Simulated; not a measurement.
**Nb$_{2}$N: single-point calculation**

System: Nb$_{2}$N (P-31m, 9 atoms in the cell).
Method: DFT PBEsol, scalar-relativistic, plane waves, PAW, spin-polarised.

The structure derives from a Materials Project entry. Figures and captions count atoms from 1; the log counts them from 0 in places.

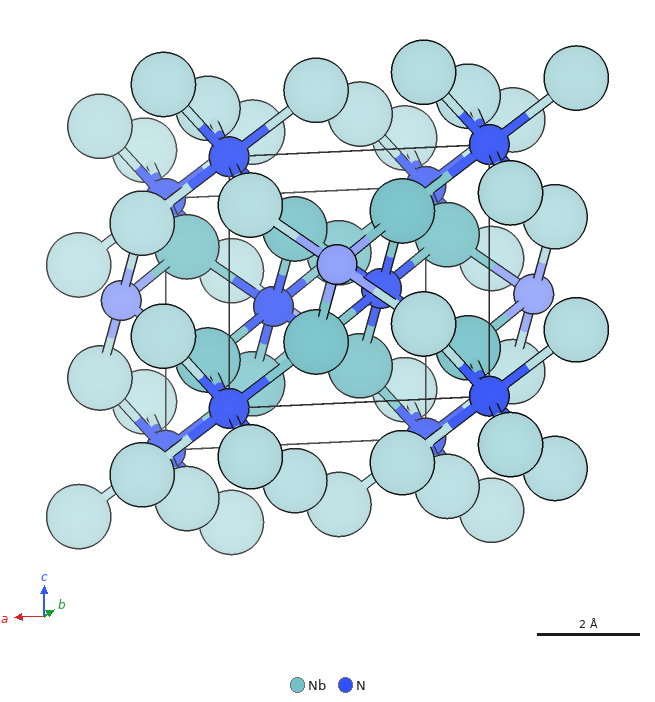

*The structure as given in the input (ball-and-stick view of the cell of the calculation, seen at an oblique angle; neighbours outside the cell are drawn fainter). An atom can appear more than once, as a periodic image.*

Near neighbours in the periodic cell (some may lie outside the picture): Nb has 3 N at 2.17 to 2.18 Å; N has 6 Nb at 2.17 to 2.18 Å.

### Input
```yaml
crystal:
  lattice:
    - [5.33466798, 0.0, 0.0]
    - [-2.66733399, 4.6199579914, 0.0]
    - [0.0, 0.0, 5.0121240201]
  atoms:
    - { symbol: Nb, position: [0.0, 0.3341668, 0.75229846] }
    - { symbol: Nb, position: [0.3341668, 0.0, 0.75229846] }
    - { symbol: Nb, position: [0.6658332, 0.6658332, 0.75229846] }
    - { symbol: Nb, position: [0.0, 0.6658332, 0.24770154] }
    - { symbol: Nb, position: [0.6658332, 0.0, 0.24770154] }
    - { symbol: Nb, position: [0.3341668, 0.3341668, 0.24770154] }
    - { symbol: "N", position: [0.66666667, 0.33333333, 0.5] }
    - { symbol: "N", position: [0.33333333, 0.66666667, 0.5] }
    - { symbol: "N", position: [0.0, 0.0, 0.0] }
basis:
  ecutwfc: 420
kpoints:
  mp_grid: { grid: [6, 6, 4] }
hamiltonian:
  xc: pbesol
scf:
  occupations: { method: gaussian, width: 0.1 }
  lower_state_search: "off"
output:
  forces: true
  stress: true
  eigenvalues: true
  populations: true
magnetization:
  spin_polarized: true
```

Machine: 4 threads of Intel Xeon @ 2.50GHz (Skylake/Cascade Lake), 189 GiB of memory available, shared host.

Launched with:
```bash
dft run input.yaml --threads 4 --pin off --max-ram 9216MiB --backend cpu --events-out ev --progress --plain --runs-dir out
```

### The program's output
```
band count auto-derived: 65 (N_el = 93.0; filled up to band 47; 56 by the electrons, moments and atoms)
Engine: dft, x86_64-unknown-linux-gnu
Pseudopotentials: kind: paw
Pseudopotential: Nb, paw, valence charge 13, recommended cutoff 420 eV (normal), Nb.paw
Pseudopotential: N, paw, valence charge 5, recommended cutoff 420 eV (normal), N.paw
Functional definition: PBEsol
  exchange = pbesol_x
  correlation = pbesol_c
Crystal: 9 atoms, lattice volume = 123.529 Å³
Basis set: ecut = 420 eV, 2387 PW (Γ), exchange–correlation on 72×72×72 points (8 copies of the dense FFT grid, shifted against one another)
Bands: 65, of which v1, the nominal top of the filled ones, is band 47 counted from 1 (46 counted from 0)
Symmetry: 12 space group operations
Space group: P-31m (ITA 162), of the structure as read, at distance tolerance 5.0e-5 Å
k-points: 24 of 144
Non-local potential: Nb, projectors of the file, l = 0: 3, l = 1: 2, l = 2: 2, l = 3: 1
Non-local potential: N, projectors of the file, l = 0: 2, l = 1: 2, l = 2: 1
PAW form: soft (Blöchl's): semilocal exchange-correlation on the pseudo side does not see the compensation charge
PAW frozen core: Nb, regenerated for the run's functional, and the local potential with it (the file was generated under x = pbe(κ = 0.804, μ = 0.2195149727645171), c = pbe(β = 0.06672455060314922))
PAW frozen core: N, regenerated for the run's functional, and the local potential with it (the file was generated under x = pbe(κ = 0.804, μ = 0.2195149727645171), c = pbe(β = 0.06672455060314922))
PAW one-centre angular grid: Nb, 590 points (default); XC on 64 Gauss nodes
PAW one-centre angular grid: N, 110 points (default); XC on 64 Gauss nodes
Initial density: superposition of atomic densities (chi_scale 0.1, normalization cell, long waves kept (reshape's long-wave potential 0.03 eV rms))
Initial wavefunctions: pseudopotential atomic-orbital guess
Functional: x = pbesol(κ = 0.804, μ = 0.12345679012345678), c = pbesol(β = 0.046)
SCF iter   1: F=—  HF=-28120.877843 eV  |F-HF|=—  |Δ(HF+E_count)|=         —  Δρ=3.89e-2 (↑3.89e-2 ↓3.89e-2)  dr2=9.75e0  dr2_m=0.00e0  M=0.000 μB ∫|m|=0.000 μB  β_m=0.30  ethr=3.10e-3  ⟨swp⟩=5.2  Hψ=5778  notcnv=0  defer=31
preconditioner: auto → Kerker (q_TF=auto, 2.602 Å⁻¹)  [metal: Δε(μ)=0.042 eV  Ē_g=8.621 eV  σ=0.100 eV  W_gap=0.23  n_scr=28 (ndim 8)  ℏωp=22.4 eV  f_vac=0.000  D(μ)=2.60/eV (n_scr^D=20)]
spin=Collinear: Kerker preconditioning applied to the charge; magnetization (m = ρ↑ − ρ↓) channel mixes plain (no charge-response kernel on spin).
SCF iter   2: F=—  HF=-28119.265668 eV  |F-HF|=—  |Δ(HF+E_count)|=    1.61e0  Δρ=2.78e-2 (↑2.78e-2 ↓2.78e-2)  dr2=4.78e0  dr2_m=0.00e0  M=0.000 μB ∫|m|=0.000 μB  β_m=0.60  ethr=3.10e-3  ⟨swp⟩=2.8  Hψ=2374  notcnv=0  defer=266
SCF iter   3: F=—  HF=-28110.618578 eV  |F-HF|=—  |Δ(HF+E_count)|=    8.65e0  Δρ=4.22e-2 (↑4.22e-2 ↓4.11e-2)  dr2=1.28e-1  dr2_m=1.93e0  M=8.157 μB ∫|m|=8.157 μB  ethr=3.10e-3  ⟨swp⟩=3.0  Hψ=2534  notcnv=0  defer=266
Mixer restart at iter 3: flushing history
SCF iter   4: F=—  HF=-28116.339948 eV  |F-HF|=—  |Δ(HF+E_count)|=         —  Δρ=3.64e-2 (↑3.64e-2 ↓3.32e-2)  dr2=2.50e-1  dr2_m=1.33e0  M=1.397 μB ∫|m|=1.572 μB  β_m=0.60  ethr=1.38e-4  ⟨swp⟩=3.4  Hψ=6845  notcnv=0  defer=539
SCF iter   5: F=—  HF=-28117.297070 eV  |F-HF|=—  |Δ(HF+E_count)|=   9.57e-1  Δρ=1.82e-2 (↑1.82e-2 ↓1.65e-2)  dr2=1.04e-1  dr2_m=3.24e-1  M=0.769 μB ∫|m|=0.915 μB  β_m=0.80  ethr=1.38e-4  ⟨swp⟩=2.5  Hψ=5114  notcnv=0  defer=492
SCF iter   6: F=—  HF=-28117.628686 eV  |F-HF|=—  |Δ(HF+E_count)|=   3.32e-1  Δρ=2.87e-3 (↑2.87e-3 ↓1.73e-3)  dr2=1.52e-2  dr2_m=2.45e-3  M=0.088 μB ∫|m|=0.139 μB  β_m=0.78  ethr=1.12e-4  ⟨swp⟩=2.1  Hψ=4269  notcnv=0  defer=492
Mixer restart at iter 6: flushing history
SCF iter   7: F=—  HF=-28117.628794 eV  |F-HF|=—  |Δ(HF+E_count)|=         —  Δρ=5.60e-4 (↑5.60e-4 ↓5.60e-4)  dr2=3.26e-3  dr2_m=0.00e0  M=0.000 μB ∫|m|=0.000 μB  β_m=0.78  ethr=1.64e-5  ⟨swp⟩=5.0  Hψ=3493  notcnv=0  defer=186
SCF iter   8: F=—  HF=-28117.628148 eV  |F-HF|=—  |Δ(HF+E_count)|=   6.46e-4  Δρ=3.45e-4 (↑3.45e-4 ↓3.45e-4)  dr2=7.15e-4  dr2_m=0.00e0  M=0.000 μB ∫|m|=0.000 μB  β_m=0.84  ethr=3.51e-6  ⟨swp⟩=2.0  Hψ=1914  notcnv=0  defer=186
SCF iter   9: F=—  HF=-28117.627979 eV  |F-HF|=—  |Δ(HF+E_count)|=   1.69e-4  Δρ=1.69e-4 (↑1.69e-4 ↓1.69e-4)  dr2=2.97e-4  dr2_m=0.00e0  M=0.000 μB ∫|m|=0.000 μB  β_m=0.87  ethr=7.69e-7  ⟨swp⟩=2.0  Hψ=1825  notcnv=0  defer=186
SCF iter  10: F=—  HF=-28117.627904 eV  |F-HF|=—  |Δ(HF+E_count)|=   7.58e-5  Δρ=1.78e-5 (↑1.78e-5 ↓1.78e-5)  dr2=1.16e-6  dr2_m=0.00e0  M=0.000 μB ∫|m|=0.000 μB  β_m=0.93  ethr=3.19e-7  ⟨swp⟩=2.0  Hψ=1825  notcnv=0  defer=186
SCF iter  11: F=—  HF=-28117.627901 eV  |F-HF|=—  |Δ(HF+E_count)|=   2.77e-6  Δρ=3.50e-6 (↑3.50e-6 ↓3.50e-6)  dr2=6.26e-8  dr2_m=0.00e0  M=0.000 μB ∫|m|=0.000 μB  β_m=0.97  ethr=1.08e-10  ⟨swp⟩=8.9  Hψ=7799  notcnv=0
SCF iter  12: F=-28117.627901 eV  HF=-28117.627901 eV  |F-HF|=8.22e-10  |Δ(HF+E_count)|=   1.50e-8  Δρ=5.56e-7 (↑5.56e-7 ↓5.56e-7)  dr2=1.60e-9  dr2_m=0.00e0  M=0.000 μB ∫|m|=0.000 μB  ethr=6.73e-11  ⟨swp⟩=1.9  Hψ=3672  notcnv=0
SCF 1 converged in 12 iterations: F = -28117.627901 eV  dr2 = 1.60e-9
  greatest PAW one-centre occupation: 0.998 electrons in one spin orbital (limit 2), on the Nb atom at site 5 (counted from 0), in its partial waves of l = 0
```

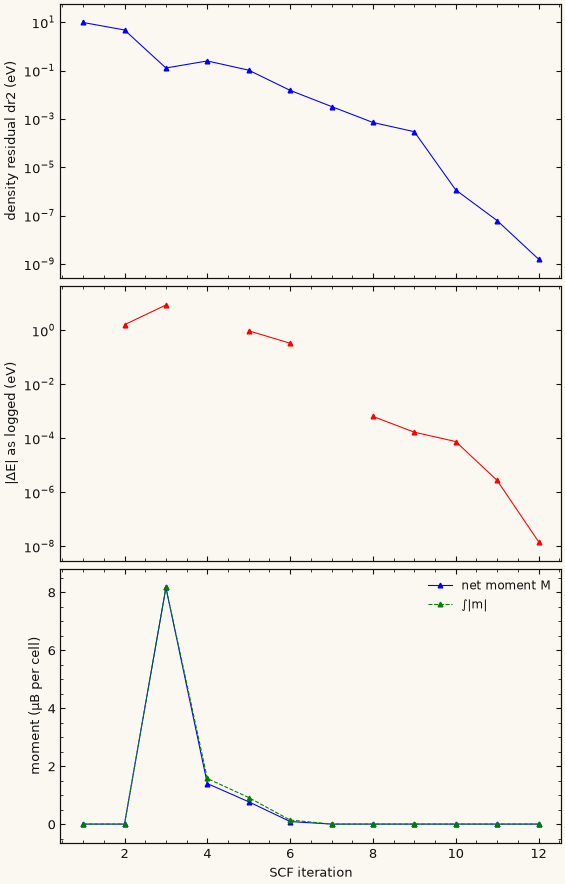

*Convergence of the self-consistent field: density residual dr2, size of the energy change and magnetic moment against the SCF iteration.*

The residual falls almost steadily, with no more than small rises. The net moment starts and ends at 0.0 μB per cell, with excursions between 0.0 and 8.2 on the way, and ∫|m| falls to zero.

```
SCF converged after 12 iterations
Magnetization: 0.0000 μB (46.5000 up, 46.5000 down)
Absolute magnetization: 0.0000 μB (∫|ρ↑−ρ↓|)
Spin contamination: 0.0000 ħ² per cell (⟨S²⟩ above its minimum at these occupations)
Per-site moments (μB) at R_I (Å): [(0.0, 0.8961089150729817), (0.0, 0.8961089150729817), (0.0, 0.8961089150729817), (0.0, 0.8961089150729817), (0.0, 0.8961089150729817), (0.0, 0.8961089150729817), (0.0, 0.899333140357278), (0.0, 0.899333140357278), (0.0, 0.8961089150729817)]
Free energy (F): -28117.627901 eV
Harris-Foulkes:  -28117.627901 eV  (|F-HF|=8.22e-10)
Internal energy: -28117.604953 eV  (E = F + TS)
E sigma→0 (E₀):  -28117.616427 eV
Entropy (-TS):   -0.022948 eV (-2.550 meV/atom)
Fermi energy:    18.030998 eV
--- Per-component energies (eV) ---
  E_band       = -355.119860
  E_kinetic    = 2754.934196
  E_local      = -4622.248783  (includes V_loc(G=0)·N_el)
  E_nonlocal   = 856.395869
  E_hartree    = 1432.527491
  E_xc         = -1226.276194
  E_vxc        = -1504.276455  (∫ρ·V_xc dr)
  E_paw        = -18470.279362  (= ΣΔE_a)
  E_vpaw       = -704.980296  (= ΣTr[D̂ρ^β])
  E_aug_tail   = 0.000331  (compensation charges beyond the density's cutoff)
  E_ewald      = -8843.875051
  E_core_change = 1.216550  (= ΣΔE_core)
  E_smearing   = -0.022948  (= −TS)
  E_closure    = 0.000000  (closes the sum)
  Σ components = -28117.627901   (vs F -28117.627901, Δ=0.00e0)
--- Forces (eV/Å), atoms counted from 1 ---
  atom   1  Nb     0.03785001    -0.06555814    -0.19434223
  atom   2  Nb    -0.07570002    -0.00000000    -0.19434223
  atom   3  Nb     0.03785001     0.06555814    -0.19434223
  atom   4  Nb    -0.03785001     0.06555814     0.19434223
  atom   5  Nb     0.07570002    -0.00000000     0.19434223
  atom   6  Nb    -0.03785001    -0.06555814     0.19434223
  atom   7  N      0.00000000    -0.00000000     0.00000000
  atom   8  N      0.00000000     0.00000000     0.00000000
  atom   9  N     -0.00000000     0.00000000     0.00000000
  max |Σ_I F_I| component: 1.39e-17 eV/Å
--- Stress (GPa, compression-positive) ---
       -9.741067      -0.000000      -0.000000
        0.000000      -9.741067       0.000000
       -0.000000       0.000000     -11.012080
  P = ⅓ Tr σ = -10.1647 GPa (-101.647 kbar)
--- Band table (eV; the first three rows and the last of 48) ---
  k-point 0 ↑: bands = ["-37.2798", "-37.1323", "-37.0996", "-37.0996", "-37.0985", "-37.0985", "-14.1326", "-13.7412", "-13.5168", "-13.5168", "-13.5108", "-13.5108", "-13.4884", "-13.3668", "-13.3652", "-13.2500", "-13.2500", "-13.2356", "-13.2356", "-12.9560", "-12.9560", "-12.8483", "-12.8483", "-12.8280", "1.4708", "2.5023", "3.1643", "10.7154", "11.7594", "11.7594", "11.8721", "11.8721", "12.5100", "12.6329", "12.6329", "12.8509", "13.4034", "15.3370", "15.8578", "15.8578", "16.3838", "16.3838", "16.9496", "17.1963", "17.5927", "17.5927", "17.7653", "17.8340", "17.8340", "18.5449", "18.5449", "19.8264", "19.8264", "20.3414", "20.8397", "20.8397", "20.9707", "21.0435", "21.0435", "21.2763", "21.8382", "21.8382", "22.0550", "23.1108", "23.1212"]
  k-point 1 ↑: bands = ["-37.2585", "-37.1541", "-37.1007", "-37.1007", "-37.0973", "-37.0973", "-14.0037", "-13.7113", "-13.7113", "-13.6921", "-13.4757", "-13.4757", "-13.4617", "-13.4181", "-13.4136", "-13.2423", "-13.2423", "-13.0945", "-13.0945", "-12.9617", "-12.9312", "-12.9312", "-12.8504", "-12.8504", "1.7251", "2.5225", "2.9267", "10.9005", "10.9566", "10.9566", "12.2084", "12.2084", "12.2994", "12.4503", "13.0180", "13.0180", "14.2815", "15.6047", "16.0664", "16.0664", "16.4260", "16.4260", "16.6561", "16.9863", "17.1391", "17.1391", "17.5696", "18.3664", "18.3664", "19.1547", "19.1547", "19.4210", "19.5234", "19.5234", "20.5152", "20.5152", "21.1524", "21.1524", "21.2745", "21.4946", "21.9143", "21.9143", "21.9410", "22.5969", "23.0684"]
  k-point 2 ↑: bands = ["-37.2093", "-37.2040", "-37.1014", "-37.1014", "-37.0966", "-37.0966", "-13.7956", "-13.7956", "-13.7184", "-13.6967", "-13.6040", "-13.5371", "-13.5371", "-13.5099", "-13.2327", "-13.2175", "-13.1656", "-13.1656", "-13.0411", "-13.0411", "-12.9116", "-12.9116", "-12.8422", "-12.8422", "2.2565", "2.4118", "2.5428", "10.6034", "10.6034", "11.2033", "11.8474", "12.1216", "12.1216", "12.3929", "13.3725", "13.3725", "15.7192", "15.9077", "15.9607", "16.1646", "16.1646", "16.4541", "16.6821", "16.6821", "16.9010", "16.9010", "17.1842", "18.5871", "18.5871", "18.6504", "19.8060", "19.8060", "19.8351", "19.8351", "20.2164", "20.2164", "20.4974", "20.4974", "21.5527", "21.6429", "21.6429", "22.1005", "22.5018", "22.5059", "22.7785"]
  k-point 23 ↓: bands = ["-37.1666", "-37.1666", "-37.1622", "-37.1059", "-37.1045", "-37.1045", "-13.8955", "-13.8955", "-13.7561", "-13.5353", "-13.4890", "-13.4890", "-13.4490", "-13.3608", "-13.3608", "-13.1767", "-13.1594", "-13.1594", "-13.0600", "-13.0600", "-13.0322", "-12.9038", "-12.8905", "-12.8905", "2.3496", "2.3496", "2.4499", "10.9947", "11.2292", "11.2292", "12.1619", "12.1619", "12.5480", "12.7131", "12.7131", "12.7754", "14.5377", "15.1976", "15.2899", "15.2899", "15.6446", "15.6446", "16.8507", "16.8507", "16.8716", "17.4235", "17.4235", "18.3981", "19.2149", "19.7561", "19.7561", "20.0232", "20.1548", "20.1548", "20.6142", "20.6142", "21.0353", "21.0353", "21.3503", "21.6792", "21.7178", "21.7178", "22.4421", "22.4421", "22.5858"]
--- Löwdin populations: 9 sites ---
  site symbol       q [e]    m [muB]
     0     Nb     12.6568     0.0000
     1     Nb     12.6568     0.0000
     2     Nb     12.6568     0.0000
     3     Nb     12.6568     0.0000
     4     Nb     12.6568     0.0000
     5     Nb     12.6568     0.0000
     6      N      5.5380     0.0000
     7      N      5.5380     0.0000
     8      N      5.5234     0.0000
  spilling = 0.004944 (of n_electrons = 93.000000)
```

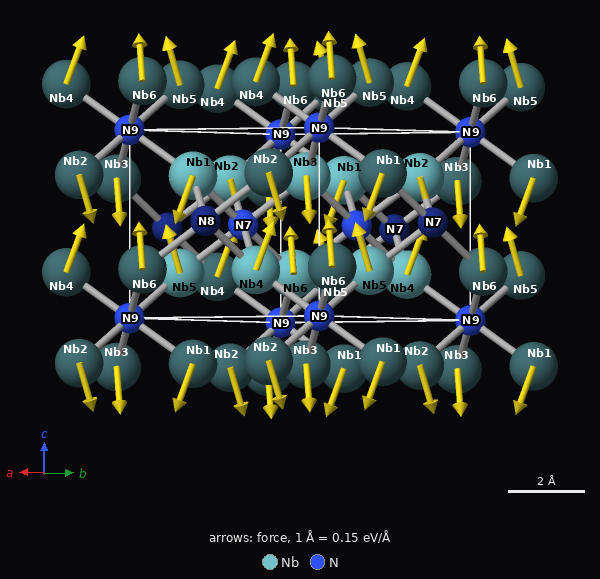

*Forces on the atoms as yellow arrows (ball-and-stick view of the cell of the calculation, seen at an oblique angle; neighbours outside the cell are drawn fainter; atoms are numbered from 1 in the order of the input).*

The largest act on all 6 Nb atoms (0.21 eV/Å). The geometry is not a stationary point of this energy.

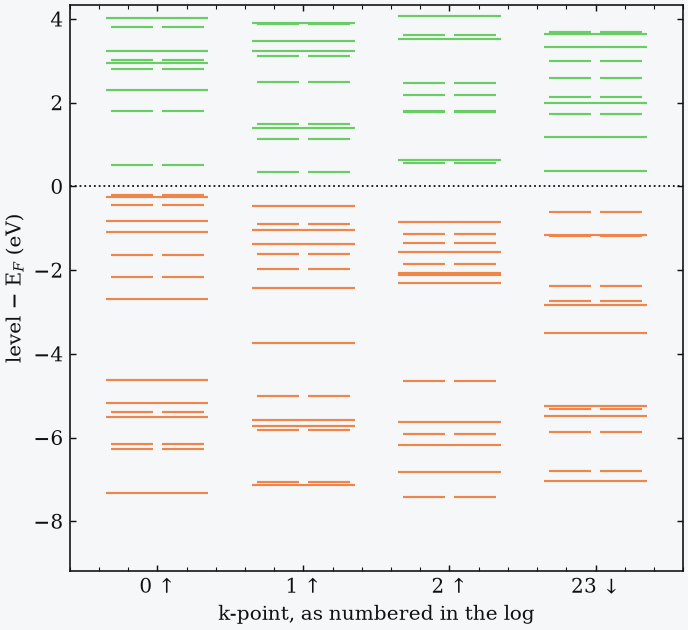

*Kohn–Sham levels near the Fermi level (dotted) at the few k-points that the log prints; levels within 0.02 eV of each other stand side by side.*

The system is metallic on the full mesh.

### Summary

| quantity | value |
| --- | --- |
| outcome | converged |
| space group (tolerance 0.01 Å) | P-31m (162) |
| electrons treated | 93 |
| free energy | −28117.6279 eV |
| Fermi energy | 18.031 eV |
| gap on the k-point mesh | none (metallic) |
| net moment of the cell | 0.00 μB |
| integrated absolute moment | 0.00 μB |
| pressure | −10.16 GPa |
| largest force (length of the vector) | 0.209 eV/Å |
| wall time | 12 s (CPU time 40 s) |
| peak memory | 0.69 GiB |

### Notes

The program warns: spin is on but no starting moments are given. The cell is under a tension of 10.2 GPa at this level, so it is not at its equilibrium volume.
